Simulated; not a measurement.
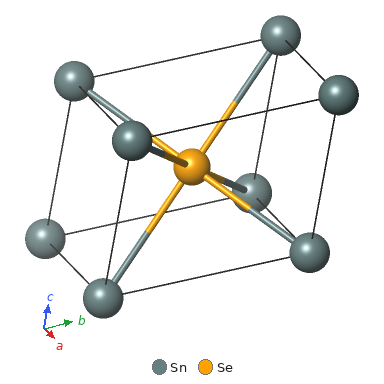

System: SnSe, space group Fm-3m (No. 225). The picture shows the cell.

Input file:
```
crystal:
  lattice:
    - [0.0, 3.01, 3.01]
    - [3.01, 0.0, 3.01]
    - [3.01, 3.01, 0.0]
  atoms:
    - { symbol: Sn, position: [0.0, 0.0, 0.0] }
    - { symbol: Se, position: [0.5, 0.5, 0.5] }
kpoints:
  mp_grid: { grid: [6, 6, 6] }
scf:
  occupations: { method: fermi_dirac, width: 0.05 }
hamiltonian:
  xc: pbe
  pseudopotentials: { kind: all_electron, lapw: { basis_error: 0.001 } }
output:
  forces: true
  stress: true
elastic:
  mode: clamped_ion
  stencil: two_point
```

Run as:
```bash
dft run input.yaml --threads 1 --pin off --max-ram 3072MiB --backend cpu --events-out ev --progress --plain --runs-dir out
```

How it was computed, with an electronic-structure code: all-electron LAPW DFT, no spin polarisation; elastic constants in Voigt order on the axes of the given cell. Level: PBE.

k mesh 6×6×6; occupations Fermi–Dirac; smearing width 0.05 eV; potentials all electron LAPW, scalar relativistic; wave cutoff 206.5 eV; density cutoff 826 eV; program settings basis error eV/atom 0.001.

Describe the result: the sound velocities against the direction of travel in the xy and xz planes, from the elastic constants and the density.

Along x the longitudinal wave runs at 4.67 km/s and the transverse ones at 1.72 and 1.72 km/s, the same along y and z; along x + y they run at 3.85, 3.14 and 1.72 km/s (density 6.02 g/cm³). Over all directions E runs from 48 to 129 GPa, a ratio of 2.7, a strong anisotropy. E is 129 GPa along x, y and z alike, and 48 GPa along the body diagonal x + y + z. The Hill averages are K = 52 GPa and G = 30 GPa; K/G = 1.75.

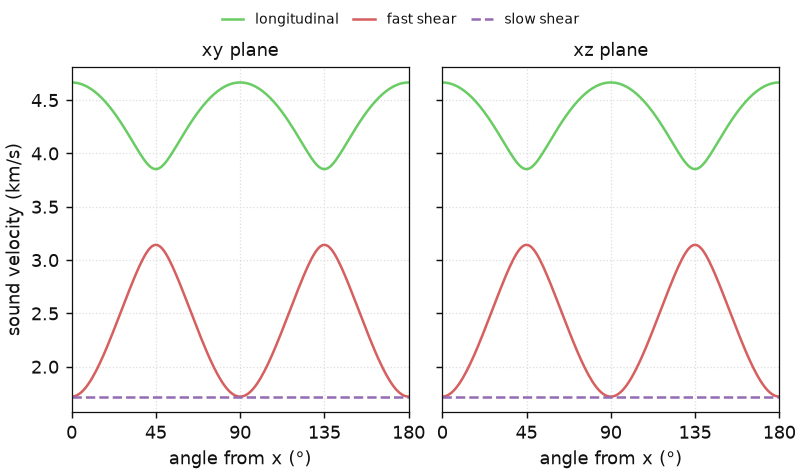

Run time: the PBE elastic-constant run behind this (2 atoms in its input) took 23 s on one thread of Intel Xeon Platinum 8559C (Emerald Rapids), with a peak memory of 0.38 GiB. The host was shared, and the program was a development build.
